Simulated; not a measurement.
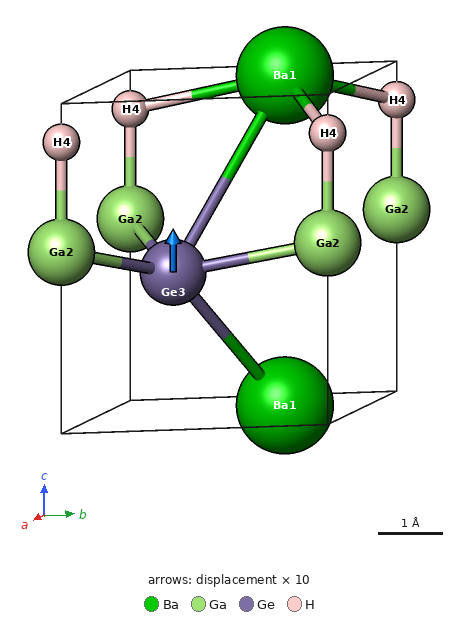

A symmetric starting cell of BaGaGeH. The blue arrows show how the atoms are displaced (without the part that the change of the cell carries along), magnified 10 times. Besides, the cell is strained by +5.6 % along c and −0.4 % across it (volume +4.7 %). The picture is a ball-and-stick view of the cell of the calculation, seen slightly off an axis.

These are results of DFT PBEsol, scalar-relativistic, plane waves, PAW, not measurements. Settings: plane-wave cutoff 420 eV; k-point mesh 12 × 12 × 8; occupations gaussian; smearing width 0.1 eV; no spin polarisation.

### How are the atoms displaced, and what does the calculation give?

Atoms are displaced by up to 0.07 Å (root mean square over those that move 0.05 Å) relative to the cell: Ba1 0.01 Å along −c, Ge3 0.07 Å along +c. No relaxation follows. The starting cell wasn't computed here and needn't be at equilibrium, so pressure and forces aren't due to the change alone. The pressure is −3.8 GPa (not all of it need come from the change, since the unchanged cell can be under pressure at this level too). The principal stresses (compression positive) are −5.3 GPa along c and −3.1 GPa across it. The largest force is 0.25 eV/Å, on Ga2, along +c. The forces have little in common with the displacements (cosine −0.26). Near-neighbour distances before and after: Ba–Ge 3.451 → 3.590 Å, Ga–H 1.751 → 1.849 Å, Ba–Ge 3.859 → 3.918 Å, Ga–Ge 2.585 → 2.567 Å. The space group stays P3m1 (No. 156).

Timing: the PBEsol single point behind this (4 atoms in its input) needed 29 s on one thread (processor not recorded). Command: `dft run input.yaml --threads 1 --pin off --max-ram 1331MiB --backend cpu --events-out ev --progress --plain --runs-dir out`. The program was a development build.
